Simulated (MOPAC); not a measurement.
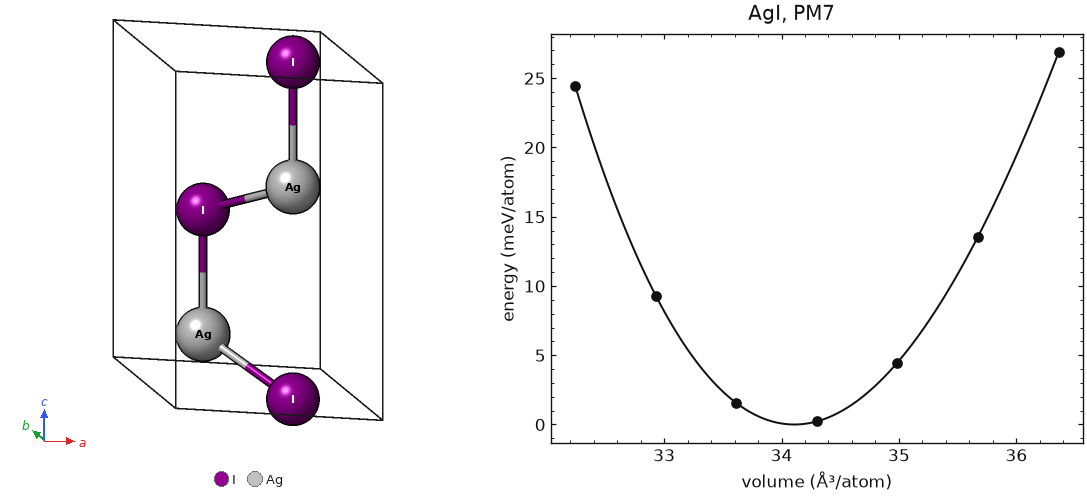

Computed with MOPAC 23.2.5: tight-binding or semiempirical theory, no spin polarisation; energies at scaled volumes of the given cell, shape and fractions fixed, counted from the fit's minimum, third-order Birch-Murnaghan fit. Level: PM7.

```
         setting                                   value
          k mesh                                   1×1×1
      potentials  the method's own minimal valence basis
program settings                         supercell 3,3,2
```

Cell as given: a = 4.590 Å, b = 4.590 Å, c = 7.520 Å, α = 90.00°, β = 90.00°, γ = 120.00°; 4 atoms.

Caption: Energy against volume for AgI, space group P6_3mc (No. 186). The conventional cell is drawn beside the plot.

A third-order Birch–Murnaghan fit gives V0 = 34.11 Å³/atom, B0 = 67.3 GPa and B′ = 6.0. The energy is 24.43 meV/atom at volume 32.24 Å³/atom and 26.86 meV/atom at 36.36 Å³/atom; the lowest computed point is at volume 34.30 Å³/atom (0.24 meV/atom).

Limits of the calculation: gamma point supercell; shape and atomic fractions are frozen while scaling, which makes layered, chain and framework solids too stiff.

Timing: 8 timed runs behind this took 26 s to 3.4 min of wall time each (median 28 s), on one thread of Arm Neoverse N1. Launch command: `mopac AgI.mop`. The hosts were shared, so the times are rough.
